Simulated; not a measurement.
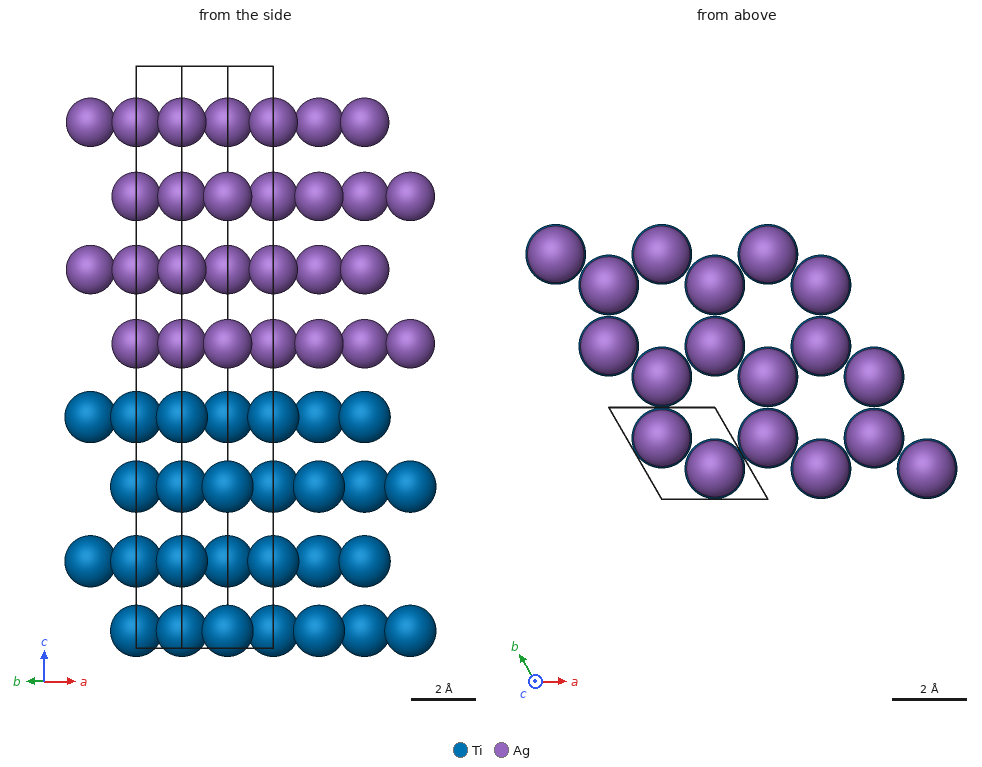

A spheres-only picture of a periodic stack of two materials, seen from the side and from above; the box is the simulation cell in a reduced setting, and 3×3 cells are drawn in the plane (a layer on the cell's face shows at both ends).

Which materials form the stack, and in what orientation?

Answer. Ti (0 0 1) (P6_3/mmc, 4 atoms) and Ag (0 0 1) (P6_3/mmc, 4 atoms).

Give the in-plane cell and the period of the stack.

Answer. The in-plane vectors are 2.90 and 2.90 Å long, those of Ti, to which Ag is strained; the stack repeats after 18.5 Å.

The atoms and the stacking vector were relaxed with the program, DFT PBEsol, scalar-relativistic, plane waves, PAW, the in-plane cell held. The two parents, named as they started, are listed structures, not always the stable forms, and thin layers can change their stacking on relaxation.

The PBEsol cell relaxation behind this (8 atoms in its input) took 2.4 min of wall time on one thread (processor not recorded). The program was a development build.
